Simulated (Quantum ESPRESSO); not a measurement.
# A series of single points on Gd

System: Gd (1 atom in the cell).
Method: Kohn-Sham DFT of a periodic cell, PBEsol, SSSP 1.3 efficiency PBE, spin-polarised (Quantum ESPRESSO 7.5).

The 7 runs differ only in the geometry, by an even scaling of the cell at fixed fractional positions. The structure derives from an entry of the Crystallography Open Database.

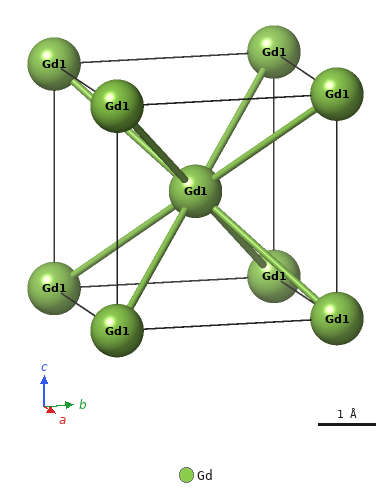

Figure 1. The structure of run 4 (ball-and-stick view of the cell 2 times as large as that of the calculation, set on its symmetry axes, seen slightly off an axis; atoms are numbered from 1 in the order of the input).

## Input of run 4
```
&CONTROL
  calculation = 'scf'
  prefix = 'pwscf'
  outdir = './tmp'
  pseudo_dir = './pseudo'
  tprnfor = .true.
  tstress = .true.
  disk_io = 'nowf'
/
&SYSTEM
  ibrav = 0
  nat = 1
  ntyp = 1
  ecutwfc = 55
  ecutrho = 440
  nbnd = 18
  input_dft = 'pbesol'
  occupations = 'smearing'
  smearing = 'fd'
  degauss = 0.00367493
  nspin = 2
  starting_magnetization(1) = 0.3889
/
&ELECTRONS
  conv_thr = 2d-10
  electron_maxstep = 120
  mixing_beta = 0.3
/
ATOMIC_SPECIES
Gd   157.2500 Gd.paw.z_18.atompaw.wentzcovitch.v1.2.upf
CELL_PARAMETERS angstrom
  -2.0250000000    2.0250000000    2.0250000000
   2.0250000000   -2.0250000000    2.0250000000
   2.0250000000    2.0250000000   -2.0250000000
ATOMIC_POSITIONS crystal
Gd     0.0000000000    0.0000000000    0.0000000000
K_POINTS automatic
9 9 9 0 0 0
```

Command:
```bash
OMP_NUM_THREADS=1 pw.x -in pw.in > pw.out
```

Run 3 differs from it as follows:
```diff
-  -2.0250000000    2.0250000000    2.0250000000
-   2.0250000000   -2.0250000000    2.0250000000
-   2.0250000000    2.0250000000   -2.0250000000
+  -2.0114089865    2.0114089865    2.0114089865
+   2.0114089865   -2.0114089865    2.0114089865
+   2.0114089865    2.0114089865   -2.0114089865
```

## Results, with one run withheld

```tsv
run	volume per atom (Å³)	free energy per atom, from the lowest run given (meV)	pressure (GPa)
1	31.222	0.00	−0.45
2	31.886	3.16	−1.23
3	32.551	?	?
4	33.215	17.89	−2.37
5	33.879	28.90	−2.98
6	34.544	42.03	−3.43
7	35.208	57.10	−3.86
```

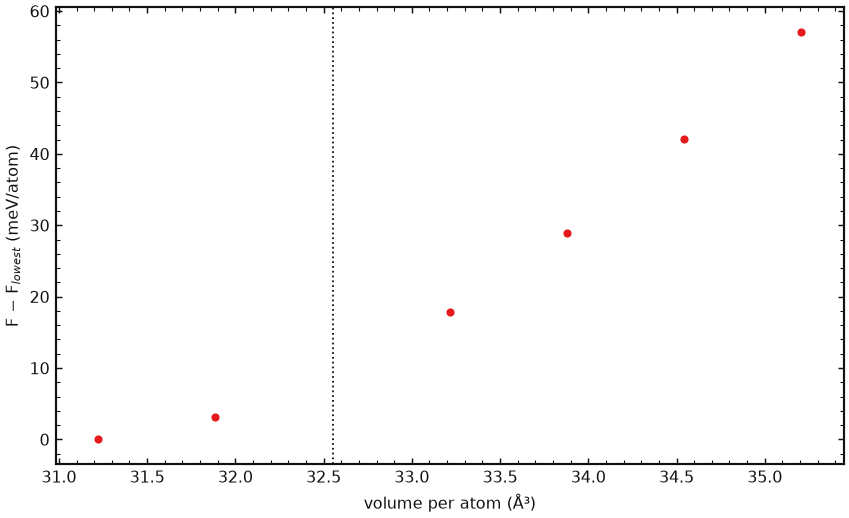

Figure 2. Free energy per atom of the runs given; the dotted line marks run 3.

What should run 3 give?

A cubic polynomial in V^(−2/3) (the Birch–Murnaghan form), fitted to the 6 runs given, misses them by at most 0.01 meV per atom. With x = V^(−2/3) − 0.09666 Å⁻², it reads F = 18.801 − 7844 x + 8.0495e+05 x² − 8.7517e+05 x³ (meV per atom). At run 3 it gives 9.23 meV per atom, and the run itself gives 9.22. The slope of the fit gives a pressure −dF/dV of −1.79 GPa there, and the run prints −1.86 GPa. The two needn't agree exactly: the fit is approximate, and the printed stress carries an error of its own. The fit has no minimum inside this range.

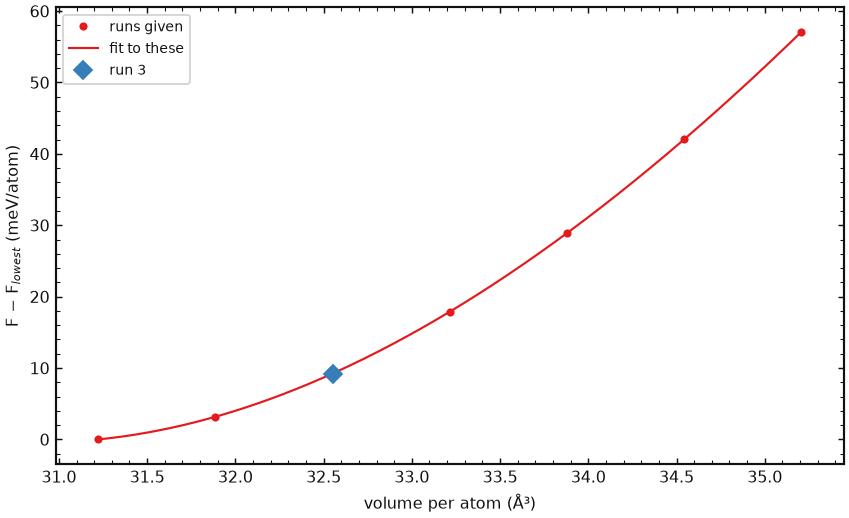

Figure 3. The fit and the withheld run.

## Some lines of the output (run 3)
```
[...]
     total energy              =    -676.37569023 Ry
     total energy              =    -676.37569065 Ry
     total energy              =    -676.37569034 Ry
     total energy              =    -676.37569029 Ry
     total energy              =    -676.37569040 Ry
     total energy              =    -676.37569041 Ry
     total energy              =    -676.37569020 Ry
     total energy              =    -676.37569015 Ry
     total energy              =    -676.37569013 Ry
     the Fermi energy is    12.3616 ev
!    total energy              =    -676.37569015 Ry
     The total energy is F=E-TS. E is the sum of the following terms:
     Computing stress (Cartesian axis) and pressure
          total   stress  (Ry/bohr**3)                   (kbar)     P=      -18.55
```

Notes: Also noted for this run: potentials made for another functional. Points of doubt noted for this run: potentials made for another functional.

Cost: 7 timed runs behind this (PBEsol single point) took 65 to 93 s of wall time each (median 72 s), on one thread of Arm Neoverse V2. The hosts were shared, so the times are rough.
